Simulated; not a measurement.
A periodic structure is given below.

```yaml
crystal:
  lattice:
    - [2.74276, 0.00000, 0.00000]
    - [0.00000, 7.98532, 0.00000]
    - [-0.11646, 0.00000, 3.30195]
  atoms:
    - { symbol: Ga, position: [0.50000, 0.63100, 0.25000] }
    - { symbol: Ga, position: [0.00000, 0.86900, 0.75000] }
    - { symbol: Ga, position: [0.00000, 0.13100, 0.25000] }
    - { symbol: Ga, position: [0.50000, 0.36900, 0.75000] }
```

What crystal do these data define?

Answer. The element is gallium. Symmetry: C2/c (No. 15), base-centred monoclinic lattice. The cell holds four atoms. Ga bonds to eight Ga at 2.67 to 2.90 Å. The bonds build a three-dimensional framework.

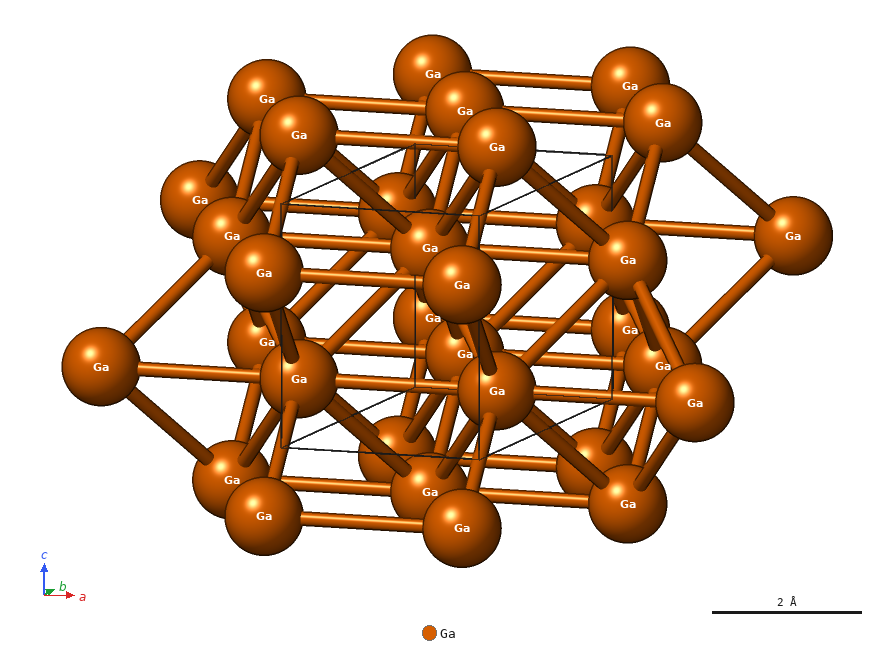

Ball-and-stick model, viewed slightly off an axis. Lines trace the edges of the conventional unit cell. Atoms of adjacent cells appear where they bond to atoms in the box.

The initial geometry was a measured structure from the Crystallography Open Database. The cell was then strained or its atoms displaced on purpose. It was the input of a calculation with the program.

The run behind this (2 atoms in its input) took 10 s (wall time) on one thread of Intel Xeon 6975P-C (Granite Rapids), with a peak memory of 0.62 GiB. The command was `dft run input.yaml --threads 1 --pin off --max-ram 3072MiB --backend cpu --events-out ev --progress --plain --runs-dir out`. The host was shared, and the program was a development build.
